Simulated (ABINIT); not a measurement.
# Run report: CaF₂, dielectric calculation (part 2 of 2)

The same run, continued: CaF₂ (Fm-3m, 3 atoms in the cell); Kohn-Sham DFT of a periodic cell, PBE, PseudoDojo NC SR PBE v0.4.1 standard, no spin polarisation (ABINIT 10.8.3); cutoff 952.4 eV, 4×4×4 k-mesh, fixed occupations. The structure derives from an entry of the Crystallography Open Database.

Geometry of the input (Å; fractional positions):
```
0.0000  2.7310  2.7310
2.7310  0.0000  2.7310
2.7310  2.7310  0.0000
Ca 0.0000  0.0000  0.0000
F  0.7500  0.7500  0.7500
F  0.2500  0.2500  0.2500
```

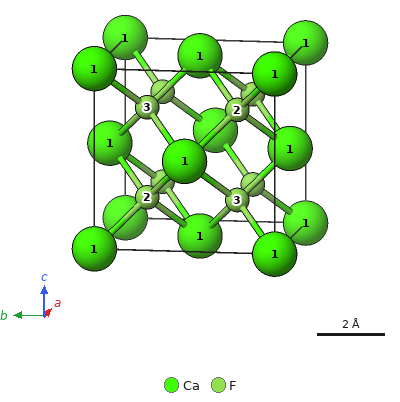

Fig. 1: The structure as given in the input (ball-and-stick view of the cell 4 times as large as that of the calculation, set on its symmetry axes, seen at an oblique angle; atoms are numbered from 1 in the order of the input).

### Log, continued
```
 mkfilename : getwfk/=0, take file _WFK from output of DATASET   1.

 Exchange-correlation functional for the present dataset will be:
  GGA: Perdew-Burke-Ernzerhof functional - ixc=11
  J.P.Perdew, K.Burke, M.Ernzerhof, PRL 77, 3865 (1996)

 Real(R)+Recip(G) space primitive vectors, cartesian coordinates (Bohr,Bohr^-1):
 R(1)=  0.0000000  5.1608420  5.1608420  G(1)= -0.0968834  0.0968834  0.0968834
 R(2)=  5.1608420  0.0000000  5.1608420  G(2)=  0.0968834 -0.0968834  0.0968834
 R(3)=  5.1608420  5.1608420  0.0000000  G(3)=  0.0968834  0.0968834 -0.0968834
 Unit cell volume ucvol=  2.7491073E+02 bohr^3
 Angles (23,13,12)=  6.00000000E+01  6.00000000E+01  6.00000000E+01 degrees
 setup1 : take into account q-point for computing boxcut.

 getcut: wavevector=  0.0000  0.0000  0.0000  ngfft=  40  40  40
         ecut(hartree)=     35.000   => boxcut(ratio)=   2.05790
--------------------------------------------------------------------------------

 ==>  initialize data related to q vector <==

 The list of irreducible perturbations for this q vector is:
    1)    idir= 1    ipert=   4
    2)    idir= 2    ipert=   4
    3)    idir= 3    ipert=   4

================================================================================

--------------------------------------------------------------------------------
 Perturbation wavevector (in red.coord.)   0.000000  0.000000  0.000000
 Perturbation : derivative vs k along direction   1
 The set of symmetries contains only one element for this perturbation.
 symkpt : not enough symmetry to change the number of k points.

--------------------------------------------------------------------------------

--------------------------------------------------------------------------------

 Initialisation of the first-order wave-functions :
  ireadwf=   0

--- !BeginCycle
iteration_state: {dtset: 2, }
solver: {iscf: -3, nstep: 80, nline: 4, wfoptalg: 0, }
tolerances: {tolwfr: 1.00E-18, }
...

     iter   2DEtotal(Ha)        deltaE(Ha) residm    vres2
-ETOT  1  -26.023361927579     -2.602E+01 2.339E-01 0.000E+00
 ETOT  2  -26.145724000116     -1.224E-01 2.133E-03 0.000E+00
 ETOT  3  -26.147413615034     -1.690E-03 4.751E-05 0.000E+00
 ETOT  4  -26.147445398633     -3.178E-05 1.065E-06 0.000E+00
 ETOT  5  -26.147446109323     -7.107E-07 4.171E-08 0.000E+00
 ETOT  6  -26.147446126586     -1.726E-08 9.616E-10 0.000E+00
 ETOT  7  -26.147446127033     -4.467E-10 4.354E-11 0.000E+00
 ETOT  8  -26.147446127045     -1.208E-11 1.050E-12 0.000E+00
 ETOT  9  -26.147446127045     -3.482E-13 4.822E-14 0.000E+00
 ETOT 10  -26.147446127045     -1.066E-14 1.184E-15 0.000E+00
 ETOT 11  -26.147446127045     -1.421E-14 5.473E-17 0.000E+00
 ETOT 12  -26.147446127045      1.066E-14 1.355E-18 0.000E+00
 ETOT 13  -26.147446127045     -1.421E-14 9.999E-19 0.000E+00

 At SCF step   13   max residual=  1.00E-18 < tolwfr=  1.00E-18 =>converged.
================================================================================

 ----iterations are completed or convergence reached----

 Mean square residual over all n,k,spin=   55.168E-20; max=  99.994E-20
 dfpt_looppert : ek2=    5.3360649007E+01
          f-sum rule ratio=    9.9993195657E-01
 Expectation of eigenvalue derivatives (hartree) for nkpt= 128  k points:
  (in case of degenerate eigenvalues, averaged derivative)
 kpt#   1, nband= 12, wtk=  0.00781, kpt= -0.1250 -0.2500  0.0000 (reduced coord)
  -0.00089    0.01325   -0.00350    0.00505    0.00876   -0.01975    0.00920    0.01783
  -0.08982    0.14358   -0.05799   -0.03891
 prteigrs : prtvol=0 or 1, do not print more k-points.

 2DEtotal=   -0.2614744613E+02 Ha. Also 2DEtotal=   -0.711508255909E+03 eV
    (  non-var. 2DEtotal :   -2.6147446123E+01 Ha)

--------------------------------------------------------------------------------
 Perturbation wavevector (in red.coord.)   0.000000  0.000000  0.000000
 Perturbation : derivative vs k along direction   2
 The set of symmetries contains only one element for this perturbation.
 symkpt : not enough symmetry to change the number of k points.

--------------------------------------------------------------------------------

--------------------------------------------------------------------------------

 Initialisation of the first-order wave-functions :
  ireadwf=   0

--- !BeginCycle
iteration_state: {dtset: 2, }
solver: {iscf: -3, nstep: 80, nline: 4, wfoptalg: 0, }
tolerances: {tolwfr: 1.00E-18, }
...

     iter   2DEtotal(Ha)        deltaE(Ha) residm    vres2
-ETOT  1  -26.023361927173     -2.602E+01 2.339E-01 0.000E+00
 ETOT  2  -26.145723999712     -1.224E-01 2.133E-03 0.000E+00
 ETOT  3  -26.147413614630     -1.690E-03 4.751E-05 0.000E+00
 ETOT  4  -26.147445398229     -3.178E-05 1.065E-06 0.000E+00
 ETOT  5  -26.147446108918     -7.107E-07 4.171E-08 0.000E+00
 ETOT  6  -26.147446126182     -1.726E-08 9.616E-10 0.000E+00
 ETOT  7  -26.147446126629     -4.468E-10 4.354E-11 0.000E+00
 ETOT  8  -26.147446126641     -1.200E-11 1.050E-12 0.000E+00
 ETOT  9  -26.147446126641     -3.908E-13 4.822E-14 0.000E+00
 ETOT 10  -26.147446126641      3.553E-15 1.184E-15 0.000E+00
 ETOT 11  -26.147446126641      0.000E+00 5.473E-17 0.000E+00
 ETOT 12  -26.147446126641     -7.105E-15 1.355E-18 0.000E+00
 ETOT 13  -26.147446126641     -3.553E-15 1.000E-18 0.000E+00

 At SCF step   13   max residual=  1.00E-18 < tolwfr=  1.00E-18 =>converged.
================================================================================

 ----iterations are completed or convergence reached----

 Mean square residual over all n,k,spin=   55.205E-20; max=  99.996E-20
 dfpt_looppert : ek2=    5.3360649007E+01
          f-sum rule ratio=    9.9993195655E-01
 Expectation of eigenvalue derivatives (hartree) for nkpt= 128  k points:
  (in case of degenerate eigenvalues, averaged derivative)
 kpt#   1, nband= 12, wtk=  0.00781, kpt= -0.1250 -0.2500  0.0000 (reduced coord)
  -0.00343    0.01665    0.04214    0.00511   -0.00657   -0.04282   -0.04589   -0.04767
  -0.11079    0.11821    0.05145    0.03886
 prteigrs : prtvol=0 or 1, do not print more k-points.

 2DEtotal=   -0.2614744613E+02 Ha. Also 2DEtotal=   -0.711508255898E+03 eV
    (  non-var. 2DEtotal :   -2.6147446123E+01 Ha)

--------------------------------------------------------------------------------
 Perturbation wavevector (in red.coord.)   0.000000  0.000000  0.000000
 Perturbation : derivative vs k along direction   3
 The set of symmetries contains only one element for this perturbation.
 symkpt : not enough symmetry to change the number of k points.

--------------------------------------------------------------------------------

--------------------------------------------------------------------------------

 Initialisation of the first-order wave-functions :
  ireadwf=   0

--- !BeginCycle
iteration_state: {dtset: 2, }
solver: {iscf: -3, nstep: 80, nline: 4, wfoptalg: 0, }
tolerances: {tolwfr: 1.00E-18, }
...

     iter   2DEtotal(Ha)        deltaE(Ha) residm    vres2
-ETOT  1  -26.023361926768     -2.602E+01 2.339E-01 0.000E+00
 ETOT  2  -26.145723999308     -1.224E-01 2.133E-03 0.000E+00
 ETOT  3  -26.147413614225     -1.690E-03 4.751E-05 0.000E+00
 ETOT  4  -26.147445397824     -3.178E-05 1.065E-06 0.000E+00
 ETOT  5  -26.147446108514     -7.107E-07 4.171E-08 0.000E+00
 ETOT  6  -26.147446125778     -1.726E-08 9.616E-10 0.000E+00
 ETOT  7  -26.147446126225     -4.467E-10 4.354E-11 0.000E+00
 ETOT  8  -26.147446126237     -1.212E-11 1.050E-12 0.000E+00
 ETOT  9  -26.147446126237     -3.411E-13 4.822E-14 0.000E+00
 ETOT 10  -26.147446126237     -1.066E-14 1.184E-15 0.000E+00
 ETOT 11  -26.147446126237      1.776E-14 5.473E-17 0.000E+00
 ETOT 12  -26.147446126237      3.553E-15 1.355E-18 0.000E+00
 ETOT 13  -26.147446126237     -1.421E-14 9.999E-19 0.000E+00

 At SCF step   13   max residual=  1.00E-18 < tolwfr=  1.00E-18 =>converged.
================================================================================

 ----iterations are completed or convergence reached----

 Mean square residual over all n,k,spin=   55.236E-20; max=  99.994E-20
 dfpt_looppert : ek2=    5.3360649007E+01
          f-sum rule ratio=    9.9993195653E-01
 Expectation of eigenvalue derivatives (hartree) for nkpt= 128  k points:
  (in case of degenerate eigenvalues, averaged derivative)
 kpt#   1, nband= 12, wtk=  0.00781, kpt= -0.1250 -0.2500  0.0000 (reduced coord)
   0.00216   -0.01495   -0.01932   -0.00508   -0.00109    0.03129    0.01834    0.01492
   0.10031   -0.13089    0.00327    0.00003
 prteigrs : prtvol=0 or 1, do not print more k-points.

 2DEtotal=   -0.2614744613E+02 Ha. Also 2DEtotal=   -0.711508255887E+03 eV
    (  non-var. 2DEtotal :   -2.6147446122E+01 Ha)
================================================================================

 ---- first-order wavefunction calculations are completed ----

 Total localisation tensor (bohr^2) in cartesian coordinates
  WARNING : still subject to testing - especially symmetries.
      direction              matrix element
   alpha     beta       real part   imaginary part
     1        1       0.6552485494    0.0000000000
     1        2       0.3276242747    0.0000000000
     1        3       0.3276242747    0.0000000000
     2        1       0.3276242747    0.0000000000
     2        2       0.6552485494    0.0000000000
     2        3       0.3276242747    0.0000000000
     3        1       0.3276242747    0.0000000000
     3        2       0.3276242747    0.0000000000
     3        3       0.6552485494    0.0000000000

 respfn : d/dk was computed, but no 2DTE, so no DDB output.

================================================================================
== DATASET  3 ==================================================================

--- !DatasetInfo
iteration_state: {dtset: 3, }
dimensions: {natom: 3, nkpt: 128, mband: 12, nsppol: 1, nspinor: 1, nspden: 1, mpw: 2725, }
cutoff_energies: {ecut:  35.0, pawecutdg:  -1.0, }
electrons: {nelect:   2.40000000E+01, charge:   0.00000000E+00, occopt:   1.00000000E+00, tsmear:   1.00000000E-02, }
meta: {optdriver: 1, rfelfd: 3, }
...

 mkfilename : getwfk/=0, take file _WFK from output of DATASET   1.

 mkfilename : getddk/=0, take file _1WF from output of DATASET   2.

 Exchange-correlation functional for the present dataset will be:
  GGA: Perdew-Burke-Ernzerhof functional - ixc=11
  J.P.Perdew, K.Burke, M.Ernzerhof, PRL 77, 3865 (1996)

 Real(R)+Recip(G) space primitive vectors, cartesian coordinates (Bohr,Bohr^-1):
 R(1)=  0.0000000  5.1608420  5.1608420  G(1)= -0.0968834  0.0968834  0.0968834
 R(2)=  5.1608420  0.0000000  5.1608420  G(2)=  0.0968834 -0.0968834  0.0968834
 R(3)=  5.1608420  5.1608420  0.0000000  G(3)=  0.0968834  0.0968834 -0.0968834
 Unit cell volume ucvol=  2.7491073E+02 bohr^3
 Angles (23,13,12)=  6.00000000E+01  6.00000000E+01  6.00000000E+01 degrees
 setup1 : take into account q-point for computing boxcut.

 getcut: wavevector=  0.0000  0.0000  0.0000  ngfft=  40  40  40
         ecut(hartree)=     35.000   => boxcut(ratio)=   2.05790
--------------------------------------------------------------------------------

 ==>  initialize data related to q vector <==

 The list of irreducible perturbations for this q vector is:
    1)    idir= 1    ipert=   5

================================================================================

 The perturbation idir=   2  ipert=   5 is
 symmetric of a previously calculated perturbation.
 So, its SCF calculation is not needed.

 The perturbation idir=   3  ipert=   5 is
 symmetric of a previously calculated perturbation.
 So, its SCF calculation is not needed.

--------------------------------------------------------------------------------
 Perturbation wavevector (in red.coord.)   0.000000  0.000000  0.000000
 Perturbation : homogeneous electric field along direction   1
 The set of symmetries contains only one element for this perturbation.
 symkpt : not enough symmetry to change the number of k points.

--------------------------------------------------------------------------------

--------------------------------------------------------------------------------

 Initialisation of the first-order wave-functions :
  ireadwf=   0

--- !BeginCycle
iteration_state: {dtset: 3, }
solver: {iscf: 7, nstep: 80, nline: 4, wfoptalg: 0, }
tolerances: {tolvrs: 1.00E-10, }
...

     iter   2DEtotal(Ha)        deltaE(Ha) residm    vres2
-ETOT  1  -28.977053362499     -2.898E+01 4.028E-01 5.667E+03
 ETOT  2  -30.452334318859     -1.475E+00 2.001E-02 8.110E+02
 ETOT  3  -30.895672089548     -4.433E-01 4.172E-03 8.547E+01
 ETOT  4  -30.931877651774     -3.621E-02 1.704E-04 9.071E-01
 ETOT  5  -30.931781970961      9.568E-05 2.987E-06 8.645E-01
 ETOT  6  -30.932182226554     -4.003E-04 9.335E-07 3.839E-03
 ETOT  7  -30.932184433622     -2.207E-06 2.617E-08 9.908E-05
 ETOT  8  -30.932184447830     -1.421E-08 7.055E-10 6.962E-05
 ETOT  9  -30.932184474751     -2.692E-08 9.056E-11 8.619E-07
 ETOT 10  -30.932184475072     -3.214E-10 1.034E-12 9.856E-08
 ETOT 11  -30.932184475103     -3.048E-11 1.013E-13 1.332E-09
 ETOT 12  -30.932184475103     -7.319E-13 5.645E-15 1.160E-11

 At SCF step   12       vres2   =  1.16E-11 < tolvrs=  1.00E-10 =>converged.
-open ddk wf file :runo_DS2_1WF10
-open ddk wf file :runo_DS2_1WF11
-open ddk wf file :runo_DS2_1WF12
================================================================================

 ----iterations are completed or convergence reached----

 Mean square residual over all n,k,spin=   63.292E-17; max=  56.452E-16

 2DEtotal=   -0.3093218448E+02 Ha. Also 2DEtotal=   -0.841707619184E+03 eV
    (  non-var. 2DEtotal :   -3.0932184469E+01 Ha)
================================================================================

 ---- first-order wavefunction calculations are completed ----

 ==> Compute Derivative Database <==
 The violation of the charge neutrality conditions
 by the effective charges is as follows :
    atom        electric field
 displacement     direction
       1               1        0.002023        0.000000
       1               2       -0.000000        0.000000
       1               3        0.000000        0.000000
       2               1       -0.000000        0.000000
       2               2        0.002023        0.000000
       2               3       -0.000000        0.000000
       3               1        0.000000        0.000000
       3               2        0.000000        0.000000
       3               3        0.002023        0.000000

 Effective charge tensors after
 imposition of the charge neutrality (if requested by user),
 and eventual restriction to some part :
   atom    displacement
         1         1    2.369291E+00    9.949759E-16   -3.769626E-16
         1         2    1.291035E-15    2.369291E+00    3.866779E-16
         1         3   -1.587095E-15   -9.949759E-16    2.369291E+00
         2         1   -1.184645E+00   -3.975978E-16    2.824815E-16
         2         2   -5.456275E-16   -1.184645E+00   -2.991190E-16
         2         3    1.137746E-15    3.975978E-16   -1.184645E+00
         3         1   -1.184645E+00   -5.973781E-16    9.448097E-17
         3         2   -7.454078E-16   -1.184645E+00   -8.755878E-17
         3         3    4.493483E-16    5.973781E-16   -1.184645E+00
 Now, the imaginary part of the dynamical matrix is zeroed

  Dielectric tensor, in cartesian coordinates,
     j1       j2             matrix element
  dir pert dir pert     real part    imaginary part

   1    5   1    5         2.2718880665        -0.0000000000

   2    5   2    5         2.2718880665        -0.0000000000

   3    5   3    5         2.2718880665        -0.0000000000

  Effective charges, in cartesian coordinates,
  (from electric field response)
   if specified in the inputs, charge neutrality has been imposed
     j1       j2             matrix element
  dir pert dir pert     real part    imaginary part

   1    1   1    5         2.3692905194         0.0000000000
   1    2   1    5        -1.1846452597         0.0000000000
   1    3   1    5        -1.1846452597         0.0000000000

   2    1   2    5         2.3692905194         0.0000000000
   2    2   2    5        -1.1846452597         0.0000000000
   2    3   2    5        -1.1846452597         0.0000000000

   3    1   3    5         2.3692905194         0.0000000000
   3    2   3    5        -1.1846452597         0.0000000000
   3    3   3    5        -1.1846452597         0.0000000000

== END DATASET(S) ==============================================================
================================================================================

 -outvars: echo values of variables after computation  --------
            acell      7.2985328152E+00  7.2985328152E+00  7.2985328152E+00 Bohr
           etotal1    -8.8284149761E+01
           etotal2    -2.6147446126E+01
           etotal3    -3.0932184475E+01
            fcart1    -1.1130566984E-27  1.1130566984E-27  1.1130566984E-27
                      -9.4609819368E-27  2.7826417461E-27  2.7826417461E-27
                       1.0574038635E-26 -3.8956984446E-27 -3.8956984446E-27
            fcart3     0.0000000000E+00  0.0000000000E+00  0.0000000000E+00
                       0.0000000000E+00  0.0000000000E+00  0.0000000000E+00
                       0.0000000000E+00  0.0000000000E+00  0.0000000000E+00
            rprim      0.0000000000E+00  7.0710678120E-01  7.0710678120E-01
                       7.0710678120E-01  0.0000000000E+00  7.0710678120E-01
                       7.0710678120E-01  7.0710678120E-01  0.0000000000E+00
           strten1    -1.6812581956E-07 -1.6812581956E-07 -1.6812581956E-07
                       0.0000000000E+00  0.0000000000E+00  0.0000000000E+00
           strten3     0.0000000000E+00  0.0000000000E+00  0.0000000000E+00
                       0.0000000000E+00  0.0000000000E+00  0.0000000000E+00
           xangst      0.0000000000E+00  0.0000000000E+00  0.0000000000E+00
                       4.0964999973E+00  4.0964999973E+00  4.0964999973E+00
                       1.3654999991E+00  1.3654999991E+00  1.3654999991E+00
             xred      0.0000000000E+00  0.0000000000E+00  0.0000000000E+00
                       7.5000000000E-01  7.5000000000E-01  7.5000000000E-01
                       2.5000000000E-01  2.5000000000E-01  2.5000000000E-01
 Calculation completed.
```

### File anaddb.abo
```
.Version 10.8.3 of ANADDB
================================================================================

 -outvars_anaddb: echo values of input variables ----------------------

 Flags :
     dieflag         2
 Miscellaneous information :
         asr         1

================================================================================

 read the DDB information and perform some checks

  ==== Info on the Cryst% object ====
 Real(R)+Recip(G) space primitive vectors, cartesian coordinates (Bohr,Bohr^-1):
 R(1)=  0.0000000  5.1608420  5.1608420  G(1)= -0.0968834  0.0968834  0.0968834
 R(2)=  5.1608420  0.0000000  5.1608420  G(2)=  0.0968834 -0.0968834  0.0968834
 R(3)=  5.1608420  5.1608420  0.0000000  G(3)=  0.0968834  0.0968834 -0.0968834
 Unit cell volume ucvol=  2.7491073E+02 bohr^3
 Angles (23,13,12)=  6.00000000E+01  6.00000000E+01  6.00000000E+01 degrees
 Time-reversal symmetry is present
 Reduced atomic positions [iatom, xred, symbol]:
    1)    0.0000000  0.0000000  0.0000000  Ca
    2)    0.7500000  0.7500000  0.7500000   F
    3)    0.2500000  0.2500000  0.2500000   F

 DDB file with 3 blocks has been read.

================================================================================

 Dielectric Tensor and Effective Charges

 anaddb : Zero the imaginary part of the Dynamical Matrix at Gamma,
   and impose the ASR on the effective charges

 The violation of the charge neutrality conditions
 by the effective charges is as follows :
    atom        electric field
 displacement     direction
       1               1        0.002023        0.000000
       1               2       -0.000000        0.000000
       1               3       -0.000000        0.000000
       2               1       -0.000000        0.000000
       2               2        0.002023        0.000000
       2               3        0.000000        0.000000
       3               1        0.000000        0.000000
       3               2        0.000000        0.000000
       3               3        0.002023        0.000000

 Effective charge tensors after
 imposition of the charge neutrality (if requested by user),
 and eventual restriction to some part :
   atom    displacement
         1         1    2.369291E+00    3.338719E-16    3.333533E-16
         1         2    3.338719E-16    2.369291E+00   -3.343905E-16
         1         3   -3.338719E-16   -3.338719E-16    2.369291E+00
         2         1   -1.184645E+00   -1.669360E-16   -1.666766E-16
         2         2   -1.669360E-16   -1.184645E+00    1.671953E-16
         2         3    1.669360E-16    1.669360E-16   -1.184645E+00
         3         1   -1.184645E+00   -1.669360E-16   -1.666766E-16
         3         2   -1.669360E-16   -1.184645E+00    1.671953E-16
         3         3    1.669360E-16    1.669360E-16   -1.184645E+00
 Now, the imaginary part of the dynamical matrix is zeroed

================================================================================

 anaddb : the run completed successfully.
```
